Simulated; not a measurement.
# Single-point calculation, with input and output: Li₂EuGeS₄

Li₂EuGeS₄ (I-42m, 8 atoms in the cell), computed with DFT PBE+U, scalar-relativistic, plane waves, PAW, Ueff = 6 eV on Eu f, spin-polarised.

The structure derives from an entry of the Crystallography Open Database. Figures and captions count atoms from 1; the log counts them from 0 in places.

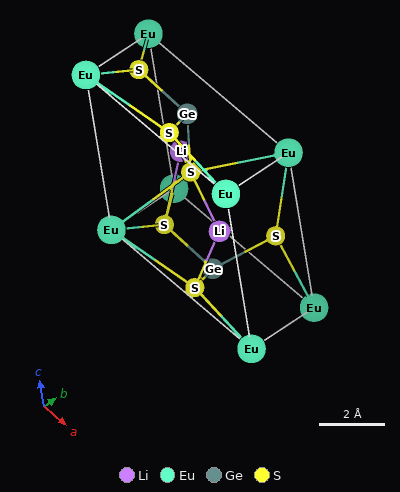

*The structure as given in the input (ball-and-stick view of the cell of the calculation, seen slightly off an axis). An atom can appear more than once, as a periodic image.*

Near neighbours in the periodic cell (some may lie outside the picture): Li has 4 S at 2.47 Å; Eu has 8 S at 3.09 to 3.17 Å; Ge has 4 S at 2.22 Å; S has 2 Eu at 3.09 to 3.17 Å, 1 Ge at 2.22 Å and 2 Li at 2.47 Å.

Input file
```yaml
crystal:
  lattice:
    - [-3.28322193, 3.28322193, 3.86078445]
    - [3.28322193, -3.28322193, 3.86078445]
    - [3.28322193, 3.28322193, -3.86078445]
  atoms:
    - { symbol: Li, position: [0.75, 0.25, 0.5] }
    - { symbol: Li, position: [0.25, 0.75, 0.5] }
    - { symbol: Eu, position: [0.0, 0.0, 0.0], spin: 7.0 }
    - { symbol: Ge, position: [0.5, 0.5, 0.0] }
    - { symbol: S, position: [0.46722, 0.46722, 0.60724] }
    - { symbol: S, position: [0.53278, 0.14002, 0.0] }
    - { symbol: S, position: [0.85998, 0.85998, 0.39276] }
    - { symbol: S, position: [0.14002, 0.53278, 0.0] }
basis:
  ecutwfc: 420
kpoints:
  mp_grid: { grid: [4, 4, 4] }
hamiltonian:
  xc: pbe
  hubbard: { sites: [{ species: Eu, l: f, u_eff: 6.0 }] }
scf:
  occupations: { method: gaussian, width: 0.1 }
  lower_state_search: "off"
output:
  forces: true
  stress: true
  eigenvalues: true
  populations: true
  hubbard: { sites: [{ species: Eu, l: f }] }
magnetization:
  spin_polarized: true
```

Launched with:
```bash
dft run input.yaml --threads 8 --pin off --max-ram 14336MiB --backend cpu --events-out ev --progress --plain --runs-dir out
```

Log
```
Li: projections on atomic orbitals take those of the free atom 1s2 2s1, of charge +0.00 (hamiltonian.pseudopotentials.projection_atoms); the dataset's partial waves leave at most 8.9e-11 of an orbital's norm unspanned inside its sphere
Eu: projections on atomic orbitals take those of the free atom [Kr 4d10] 4f7 5s2 5p6 5d0 6s2, of charge +0.00 (hamiltonian.pseudopotentials.projection_atoms); the dataset's partial waves leave at most 1.0e-3 of an orbital's norm unspanned inside its sphere
Ge: projections on atomic orbitals take those of the free atom [Ar] 3d10 4s2 4p2, of charge +0.00 (hamiltonian.pseudopotentials.projection_atoms); the dataset's partial waves leave at most 1.2e-6 of an orbital's norm unspanned inside its sphere
S: projections on atomic orbitals take those of the free atom [Ne] 3s2 3p4, of charge +0.00 (hamiltonian.pseudopotentials.projection_atoms); the dataset's partial waves leave at most 1.6e-7 of an orbital's norm unspanned inside its sphere
Engine: dft, x86_64-unknown-linux-gnu
Pseudopotentials: kind: paw
Pseudopotential: Li, paw, valence charge 3, recommended cutoff 420 eV (normal), Li.paw
Pseudopotential: Eu, paw, valence charge 17, recommended cutoff 420 eV (normal), Eu.paw
Pseudopotential: Ge, paw, valence charge 14, recommended cutoff 420 eV (normal), Ge.paw
Pseudopotential: S, paw, valence charge 6, recommended cutoff 420 eV (normal), S.paw
Functional definition: PBE
  parameter kappa = 0.804
  parameter beta = 0.06672455060314922
  exchange = pbe_x(kappa = kappa, mu = beta*pi^2/3)
  correlation = pbe_c(beta = beta)
Crystal: 8 atoms, lattice volume = 166.470 Å³
Basis set: ecut = 420 eV, 3237 PW (Γ), exchange–correlation on 90×90×90 points (8 copies of the dense FFT grid, shifted against one another)
Bands: 42, of which v1, the nominal top of the filled ones, is band 31 counted from 1 (30 counted from 0)
Symmetry: 8 space group operations
Space group: I-42m (ITA 121), of the structure as read, at distance tolerance 5.5e-5 Å
Magnetic group: BNS 121.327 (UNI 987), of the structure as read, at distance tolerance 5.5e-5 Å
k-points: 13 of 64 (time reversal used)
Non-local potential: Li, projectors of the file, l = 0: 3, l = 1: 2, l = 2: 1
Non-local potential: Eu, projectors of the file, l = 0: 3, l = 1: 2, l = 2: 2, l = 3: 3
Non-local potential: Ge, projectors of the file, l = 0: 2, l = 1: 2, l = 2: 3, l = 3: 1
Non-local potential: S, projectors of the file, l = 0: 2, l = 1: 2, l = 2: 2
PAW form: soft (Blöchl's): semilocal exchange-correlation on the pseudo side does not see the compensation charge
PAW one-centre angular grid: Li, 110 points (default); XC on 64 Gauss nodes
PAW one-centre angular grid: Eu, 590 points (default); XC on 64 Gauss nodes
PAW one-centre angular grid: Ge, 590 points (default); XC on 64 Gauss nodes
PAW one-centre angular grid: S, 110 points (default); XC on 64 Gauss nodes
Initial density: superposition of atomic densities (chi_scale 0.1, normalization cell, long waves kept (reshape's long-wave potential 0.01 eV rms))
Starting moments: Σ|m| = 7 μB on 1 of 8 sites
Initial wavefunctions: pseudopotential atomic-orbital guess
Functional: x = pbe(κ = 0.804, μ = 0.2195149727645171), c = pbe(β = 0.06672455060314922)
SCF iter   1: F=—  HF=-17088.457733 eV  |F-HF|=—  |Δ(HF+E_count)|=         —  Δρ=1.69e-1 (↑1.69e-1 ↓1.18e-1)  dr2=6.90e0  dr2_m=3.07e1  M=7.000 μB ∫|m|=7.427 μB  β_m=1.00  ethr=3.10e-3  ⟨swp⟩=7.3  Hψ=4838  notcnv=0
preconditioner: auto → Resta (q_TF=auto, 2.308 Å⁻¹)  ε∞=4.5  [insulator: Δε(μ)=2.024 eV  Ē_g=9.974 eV  σ=0.100 eV  W_gap=1.00  n_scr=42 (ndim 8)  ℏωp=18.7 eV  f_vac=0.000  D(μ)=0.00/eV (n_scr^D=0)  ε∞_Penn≈4.5]
spin=Collinear: Resta preconditioning applied to the charge; magnetization (m = ρ↑ − ρ↓) channel mixes plain (no charge-response kernel on spin).
SCF iter   2: F=—  HF=-17081.150759 eV  |F-HF|=—  |Δ(HF+E_count)|=    7.31e0  Δρ=3.69e-2 (↑3.69e-2 ↓1.71e-2)  dr2=2.22e0  dr2_m=7.58e-1  M=7.000 μB ∫|m|=7.227 μB  β_m=1.00  ethr=3.10e-3  ⟨swp⟩=3.2  Hψ=2715  notcnv=0  defer=126
SCF iter   3: F=—  HF=-17082.900029 eV  |F-HF|=—  |Δ(HF+E_count)|=    1.75e0  Δρ=7.41e-3 (↑7.41e-3 ↓6.07e-3)  dr2=3.01e-1  dr2_m=4.62e-3  M=7.000 μB ∫|m|=7.162 μB  β_m=1.00  ethr=3.10e-3  ⟨swp⟩=4.3  Hψ=2253  notcnv=0  defer=122
SCF iter   4: F=—  HF=-17085.746025 eV  |F-HF|=—  |Δ(HF+E_count)|=    2.85e0  Δρ=3.04e-3 (↑3.04e-3 ↓2.28e-3)  dr2=3.01e-2  dr2_m=4.41e-3  M=7.000 μB ∫|m|=7.148 μB  β_m=0.30  ethr=4.93e-4  ⟨swp⟩=3.0  Hψ=2351  notcnv=0  defer=98
SCF iter   5: F=—  HF=-17087.413668 eV  |F-HF|=—  |Δ(HF+E_count)|=    1.67e0  Δρ=2.95e-3 (↑2.30e-3 ↓2.95e-3)  dr2=1.02e-2  dr2_m=7.68e-3  M=7.000 μB ∫|m|=7.141 μB  β_m=0.30  ethr=4.93e-5  ⟨swp⟩=2.1  Hψ=1868  notcnv=0  defer=98
Mixer restart at iter 5: flushing history
spin-set hold released at iteration 5 (site moments contracting): the magnetisation degrees of freedom join the quasi-Newton model from the next iteration; the mixer history was flushed
SCF iter   6: F=—  HF=-17088.087413 eV  |F-HF|=—  |Δ(HF+E_count)|=   6.74e-1  Δρ=3.03e-3 (↑2.46e-3 ↓3.03e-3)  dr2=5.69e-3  dr2_m=9.90e-3  M=7.000 μB ∫|m|=7.136 μB  β_m=0.62  ethr=1.68e-5  ⟨swp⟩=2.0  Hψ=1830  notcnv=0  defer=98
SCF iter   7: F=—  HF=-17088.825986 eV  |F-HF|=—  |Δ(HF+E_count)|=   7.39e-1  Δρ=1.28e-3 (↑1.28e-3 ↓1.04e-3)  dr2=5.85e-4  dr2_m=1.97e-3  M=7.000 μB ∫|m|=7.130 μB  β_m=0.79  ethr=9.33e-6  ⟨swp⟩=3.0  Hψ=2367  notcnv=0  defer=98
SCF iter   8: F=—  HF=-17088.828856 eV  |F-HF|=—  |Δ(HF+E_count)|=   2.87e-3  Δρ=2.47e-4 (↑2.41e-4 ↓2.47e-4)  dr2=1.03e-4  dr2_m=7.73e-5  M=7.000 μB ∫|m|=7.131 μB  β_m=0.89  ethr=9.60e-7  ⟨swp⟩=2.0  Hψ=1717  notcnv=0  defer=98
SCF iter   9: F=—  HF=-17088.829020 eV  |F-HF|=—  |Δ(HF+E_count)|=   1.64e-4  Δρ=4.66e-5 (↑4.66e-5 ↓4.38e-5)  dr2=2.14e-5  dr2_m=1.34e-7  M=7.000 μB ∫|m|=7.131 μB  β_m=0.95  ethr=1.69e-7  ⟨swp⟩=2.0  Hψ=1552  notcnv=0  defer=98
SCF iter  10: F=—  HF=-17088.829124 eV  |F-HF|=—  |Δ(HF+E_count)|=   1.04e-4  Δρ=6.75e-5 (↑6.75e-5 ↓1.88e-5)  dr2=9.15e-6  dr2_m=1.21e-6  M=7.000 μB ∫|m|=7.131 μB  β_m=0.73  ethr=3.51e-8  ⟨swp⟩=2.0  Hψ=1833  notcnv=0  defer=98
SCF iter  11: F=—  HF=-17088.829121 eV  |F-HF|=—  |Δ(HF+E_count)|=   3.00e-6  Δρ=1.17e-5 (↑8.21e-6 ↓1.17e-5)  dr2=4.72e-7  dr2_m=9.64e-8  M=7.000 μB ∫|m|=7.131 μB  β_m=0.87  ethr=1.50e-8  ⟨swp⟩=2.0  Hψ=1649  notcnv=0  defer=98
SCF iter  12: F=-17088.829122 eV  HF=-17088.829122 eV  |F-HF|=7.12e-8  |Δ(HF+E_count)|=   5.74e-7  Δρ=2.56e-6 (↑2.45e-6 ↓2.56e-6)  dr2=5.03e-8  dr2_m=8.86e-10  M=7.000 μB ∫|m|=7.131 μB  ethr=1.64e-10  ⟨swp⟩=17.1  Hψ=6878  notcnv=0
SCF 1 converged in 12 iterations: F = -17088.829122 eV  dr2 = 5.03e-8
  greatest PAW one-centre occupation: 1.000 electrons in one spin orbital (limit 2), on the Eu atom at site 2 (counted from 0), in its partial waves of l = 0
```

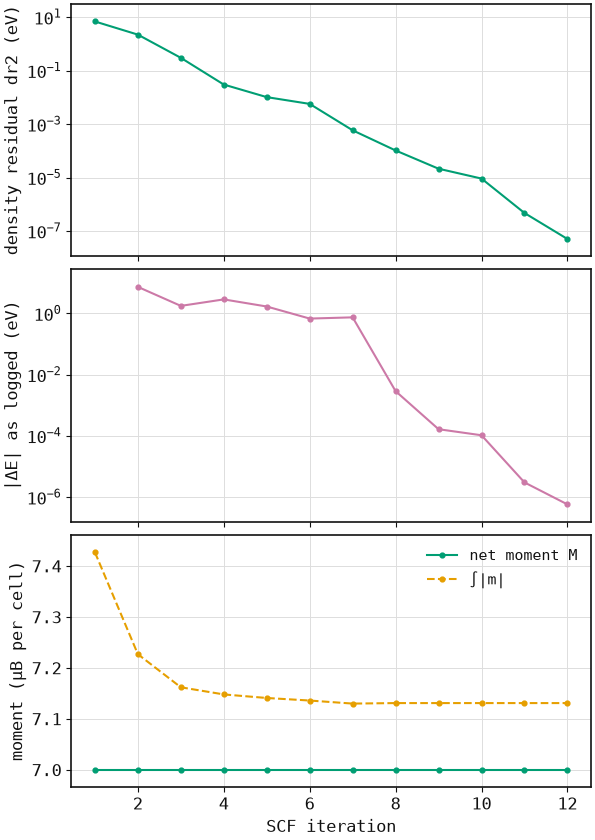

*Convergence of the self-consistent field: density residual dr2, size of the energy change and magnetic moment against the SCF iteration.*

The residual falls at every step. The net moment stays at 7.0 μB per cell.

```
SCF converged after 12 iterations
Magnetization: 7.0000 μB (34.0000 up, 27.0000 down)
Absolute magnetization: 7.1307 μB (∫|ρ↑−ρ↓|, with the PAW one-centre terms)
Spin contamination: 0.0079 ħ² per cell (⟨S²⟩ above its minimum at these occupations)
Per-site moments (μB) at R_I (Å): [(0.0003607844003033133, 1.0173618390684145), (0.000360784400303319, 1.0173618390684145), (6.897682355921954, 1.2744518432167944), (0.0018432046446301132, 0.915109826798944), (-0.011933368652812791, 0.9151098267989443), (-0.011933368652812483, 0.9151098267989443), (-0.01193336865281292, 0.915109826798944), (-0.011933368652812299, 0.9151098267989443)]
Free energy (F): -17088.829122 eV
Harris-Foulkes:  -17088.829122 eV  (|F-HF|=7.12e-8)
Internal energy: -17088.829122 eV  (E = F + TS)
E sigma→0 (E₀):  -17088.829122 eV
Fermi energy:    6.543211 eV
--- Per-component energies (eV) ---
  E_band       = -416.164324
  E_kinetic    = 934.103160
  E_local      = -5906.784530  (includes V_loc(G=0)·N_el)
  E_nonlocal   = 951.085317
  E_hartree    = 2431.896179
  E_xc         = -663.835980
  E_vxc        = -646.430908  (∫ρ·V_xc dr)
  E_hubbard    = 0.083298  (on-site DFT+U / exact-exchange correction)
  E_vhub       = -20.824380  (the Hubbard potential's part of the band-sum identity)
  E_paw        = -10858.583242  (= ΣΔE_a)
  E_vpaw       = -591.095141  (= ΣTr[D̂ρ^β])
  E_aug_tail   = 0.000387  (compensation charges beyond the density's cutoff)
  E_ewald      = -3976.793710
  E_smearing   = -0.000000  (= −TS)
  E_closure    = -0.000000  (closes the sum)
  Σ components = -17088.829122   (vs F -17088.829122, Δ=0.00e0)
--- Forces (eV/Å), atoms counted from 1 ---
  atom   1  Li    -0.00000000     0.00000000     0.00000000
  atom   2  Li    -0.00000000     0.00000000     0.00000000
  atom   3  Eu    -0.00000000     0.00000000     0.00000000
  atom   4  Ge    -0.00000000     0.00000000     0.00000000
  atom   5  S     -0.13823243    -0.13823243     0.15908908
  atom   6  S     -0.13823243     0.13823243    -0.15908908
  atom   7  S      0.13823243     0.13823243     0.15908908
  atom   8  S      0.13823243    -0.13823243    -0.15908908
  max |Σ_I F_I| component: 2.78e-17 eV/Å
--- Stress (GPa, compression-positive) ---
        0.852052       0.000000       0.000000
        0.000000       0.852052      -0.000000
       -0.000000      -0.000000       1.321540
  P = ⅓ Tr σ = 1.0085 GPa (10.085 kbar)
--- Band table (eV; the first three rows and the last of 26) ---
  k-point 0 ↑: bands = ["-39.1117", "-39.1115", "-33.5675", "-18.7956", "-18.7956", "-18.7861", "-18.7487", "-18.7335", "-12.4554", "-12.4554", "-12.4487", "-7.7700", "-5.8256", "-5.8256", "-5.5986", "-1.2784", "1.4090", "1.4090", "1.4843", "3.4336", "3.8259", "3.8259", "4.0070", "4.2029", "4.6498", "4.6498", "4.8486", "4.9694", "4.9694", "5.0574", "5.0856", "5.1685", "5.3146", "5.3146", "8.6015", "8.9898", "10.3757", "10.3797", "10.9059", "10.9164", "10.9164", "11.1086"]
  k-point 1 ↑: bands = ["-39.1117", "-39.1114", "-33.5675", "-18.7956", "-18.7955", "-18.7860", "-18.7487", "-18.7335", "-12.4656", "-12.4555", "-12.4536", "-7.6333", "-5.9282", "-5.8251", "-5.7081", "-1.2871", "1.3471", "1.6629", "2.1070", "3.5369", "3.5799", "3.7551", "4.0132", "4.1821", "4.3867", "4.6916", "4.7949", "4.9483", "4.9741", "5.0318", "5.0432", "5.0953", "5.1453", "5.2448", "8.7899", "9.0485", "9.5969", "10.3196", "10.3996", "10.8926", "11.0590", "11.6031"]
  k-point 2 ↑: bands = ["-39.1117", "-39.1113", "-33.5675", "-18.7956", "-18.7954", "-18.7860", "-18.7487", "-18.7335", "-12.4734", "-12.4605", "-12.4556", "-7.4921", "-5.9600", "-5.8815", "-5.8245", "-1.2686", "1.2914", "1.8592", "2.9523", "3.3909", "3.5557", "3.6097", "4.1192", "4.1786", "4.1884", "4.2102", "4.7842", "4.9415", "4.9745", "4.9793", "5.0418", "5.0539", "5.1953", "5.2236", "8.7892", "9.7401", "9.8619", "10.0926", "10.1722", "10.2325", "10.4446", "11.0754"]
  k-point 12 ↓: bands = ["-39.1114", "-39.1111", "-30.4226", "-18.7948", "-18.7948", "-18.7849", "-18.7484", "-18.7323", "-10.1932", "-10.1747", "-10.1747", "-7.2420", "-6.0122", "-5.9041", "-5.9041", "-1.1714", "2.3861", "2.4969", "2.8193", "2.8927", "2.8927", "3.2450", "3.2450", "3.6010", "5.0546", "5.0546", "5.5063", "7.6595", "9.8673", "9.8673", "10.1644", "10.9414", "11.3658", "11.8285", "11.8285", "12.3655", "12.7991", "13.1264", "13.1264", "13.9527", "13.9748", "13.9748"]
Occupation matrices written to [file]
--- Löwdin populations: 8 sites ---
  site symbol       q [e]    m [muB]
     0     Li      2.3335     0.0011
     1     Li      2.3335     0.0011
     2     Eu     16.6710     7.0585
     3     Ge     13.3974     0.0038
     4      S      6.4932    -0.0179
     5      S      6.4932    -0.0179
     6      S      6.4932    -0.0179
     7      S      6.4932    -0.0179
  spilling = 0.004781 (of n_electrons = 61.000000)
--- Occupation matrices: 1 shell (run DFT+U table (all-electron-ortho-atomic); ε = 6.97e-5) ---
  Eu2 f_4F: site group D2d (-42m)
  Eu2 f_4F up     Tr n = 6.9846  λ = 0.996 0.997 0.997 0.998 0.999 0.999 0.999  [xyz 1.00 A1(1.00) | 2× xz2 0.50 E(1.00) | z3 1.00 B2(1.00) | 2× x(x2-3y2) 0.50 E(1.00) | z(x2-y2) 1.00 A2(1.00)]
  Eu2 f_4F dn     Tr n = 0.0124  λ = 0.001 0.001 0.001 0.001 0.002 0.002 0.003  [z(x2-y2) 1.00 A2(1.00) | 3× z3 0.33 E(0.67) | 2× xz2 0.44 E(1.00) | xyz 1.00 A1(1.00)]
  Tr n, λ and their labels are of the run-group-symmetrised matrices; stabiliser: 8 of 16 elements of G0×{1,Θ} (closed), max defect 2.7e-15 at τ = 1.5e-5
```

File populations.tsv
```
# site	symbol	l	j	q_up	q_dn
# orbitals = lowdin
# n_electrons = 61.000000
# spilling = 0.004781
# projection_atom_Li: 1s2 2s1
# projection_atom_Eu: [Kr 4d10] 4f7 5s2 5p6 5d0 6s2
# projection_atom_Ge: [Ar] 3d10 4s2 4p2
# projection_atom_S: [Ne] 3s2 3p4
0	Li	0_1S	-	0.989083	0.988937
0	Li	0_2S	-	0.178238	0.177251
1	Li	0_1S	-	0.989083	0.988937
1	Li	0_2S	-	0.178238	0.177251
2	Eu	0_5S	-	0.985909	0.988469
2	Eu	0_6S	-	0.208173	0.190816
2	Eu	1_5P	-	2.994429	2.990822
2	Eu	2_5D	-	0.690284	0.619964
2	Eu	3_4F	-	6.985969	0.016181
3	Ge	0_4S	-	0.603449	0.600260
3	Ge	1_4P	-	1.098482	1.097889
3	Ge	2_3D	-	4.998660	4.998670
4	S	0_3S	-	0.844111	0.845160
4	S	1_3P	-	2.393554	2.410402
5	S	0_3S	-	0.844111	0.845160
5	S	1_3P	-	2.393554	2.410402
6	S	0_3S	-	0.844111	0.845160
6	S	1_3P	-	2.393554	2.410402
7	S	0_3S	-	0.844111	0.845160
7	S	1_3P	-	2.393554	2.410402
```

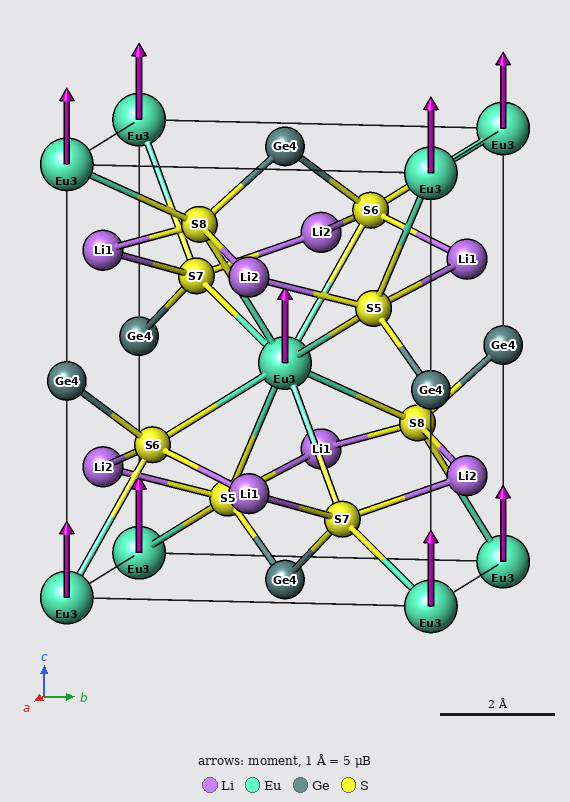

*Magnetic moments of the sites as pink arrows (ball-and-stick view of the cell 2 times as large as that of the calculation, set on its symmetry axes, seen slightly off an axis; atoms are numbered from 1 in the order of the input); small moments hardly show. The run is collinear, so the axis drawn is arbitrary.*

Site moments: Eu3 (6.90 μB). They are counted near the atoms and needn't add up to the moment of the cell.

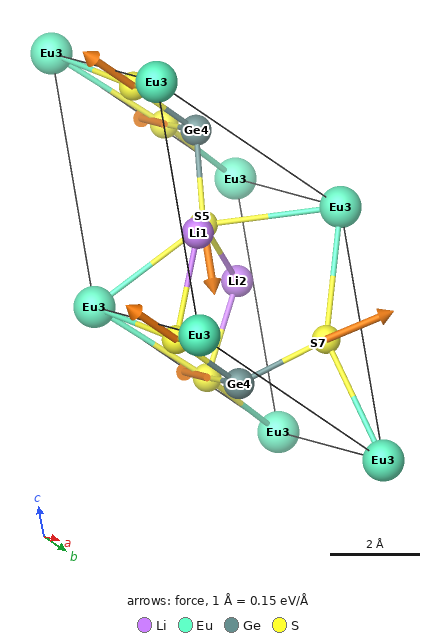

*Forces on the atoms as orange arrows (ball-and-stick view of the cell of the calculation, seen slightly off an axis; atoms are numbered from 1 in the order of the input).*

The largest act on all 4 S atoms (0.25 eV/Å). The geometry is not a stationary point of this energy.

Summary

| quantity | value |
| --- | --- |
| outcome | converged |
| space group (tolerance 0.01 Å) | I-42m (121) |
| electrons treated | 61 |
| free energy | −17088.8291 eV |
| Fermi energy | 6.543 eV |
| gap on the k-point mesh | 2.05 eV |
| net moment of the cell | 7.00 μB |
| integrated absolute moment | 7.13 μB |
| pressure | 1.01 GPa |
| largest force (length of the vector) | 0.252 eV/Å |
| hardware | 8 threads of AMD EPYC (Zen 5), 32 GiB of memory available, shared host |
| wall time | 1.8 s (CPU time 12 s) |
| peak memory | 0.9 GiB |

The electronic state found may not be the lowest one. DFT+U on an f shell has many self-consistent states, and spin–orbit coupling is left out here.
